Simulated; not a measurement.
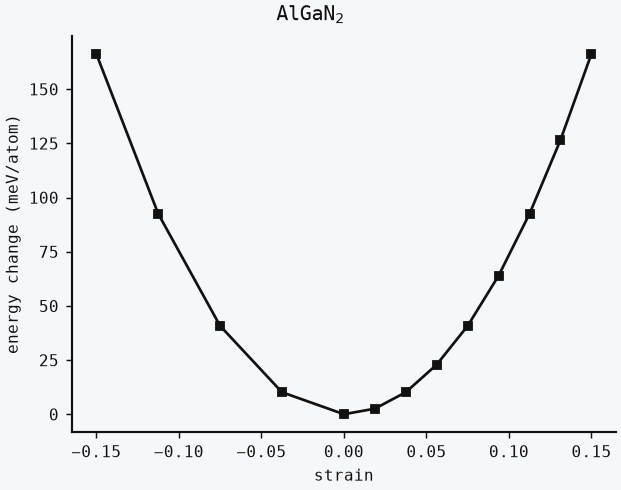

The plot gives the computed energy change against strain for AlGaN₂, space group P-4m2 (No. 115).

Structure:
```
CELL_PARAMETERS angstrom
3.11529 0.00000 0.00000
0.00000 3.11529 0.00000
0.00000 0.00000 4.38433
ATOMIC_POSITIONS crystal
Al 0.50000 0.50000 0.50000
Ga 0.00000 0.00000 0.00000
N 0.50000 0.00000 0.74005
N 0.00000 0.50000 0.25995
```

Computed with an electronic-structure code: homogeneous strain of a crystal along one Voigt pattern with engineering shear, fractional coordinates fixed, by plane-wave density functional theory with PAW datasets, free energies less that of the undisturbed cell, pressure positive in compression; scalar-relativistic. Level: LDA, no spin polarisation.

```json
{"setting": "wave cutoff", "value": "420 eV"}
{"setting": "k mesh", "value": "8×8×6"}
{"setting": "occupations", "value": "Gaussian"}
{"setting": "smearing width", "value": "0.05 eV"}
{"setting": "k shift", "value": "(0, 0, 0) (mesh steps)"}
{"setting": "start", "value": "relaxed"}
{"setting": "strain pattern", "value": "(0, 0, 0, 0, 1, 0) (xx yy zz yz xz xy with engineering shear)"}
```

The points at strain −0.1125, −0.0375, 0.075 and 0.15 follow from computed ones by symmetry.

From this curve and the settings, what does the calculation give for the tensile stress summed over the strain pattern, pressure and gap on the k mesh at the same points?

The tensile stress summed over the strain pattern rises from −33.6 GPa at strain −0.1500 to 33.6 GPa at 0.1500, and changes sign near 0.000. The pressure goes from 6.064 GPa at strain −0.1500 to 6.064 GPa at 0.1500, not monotonically, with a low of −0.007 GPa at 0.0000. The gap on the k mesh stays open and runs from 2.491 eV at strain −0.1500 to 2.491 eV at 0.1500, with its largest value, 3.055 eV, at 0.0000.

| strain | tensile stress summed over the strain pattern (GPa) | pressure (GPa) | gap on the k mesh (eV) |
| --- | --- | --- | --- |
| −0.1500 | −33.6 | 6.064 | 2.491 |
| −0.1125 | −24.9 | 3.377 | 2.714 |
| −0.0750 | −16.4 | 1.488 | 2.891 |
| −0.0375 | −8.2 | 0.366 | 3.011 |
| 0.0000 | 0.0 | −0.007 | 3.055 |
| 0.0187 | 4.1 | 0.087 | 3.044 |
| 0.0375 | 8.2 | 0.366 | 3.011 |
| 0.0562 | 12.3 | 0.831 | 2.959 |
| 0.0750 | 16.4 | 1.488 | 2.891 |
| 0.0937 | 20.6 | 2.333 | 2.810 |
| 0.1125 | 24.9 | 3.377 | 2.714 |
| 0.1312 | 29.2 | 4.615 | 2.608 |
| 0.1500 | 33.6 | 6.064 | 2.491 |

Cost: 9 of the runs behind this (LDA single point; inputs of 4 atoms) took 4.2 to 11 s of wall time each (median 7.1 s), on one thread of Intel Xeon Platinum 8488C (Sapphire Rapids). Launch command: `dft run input.yaml --threads 1 --pin off --max-ram 2560MiB --backend cpu --events-out ev --progress --plain --runs-dir out`. The hosts were shared with other jobs. The program was a development build.
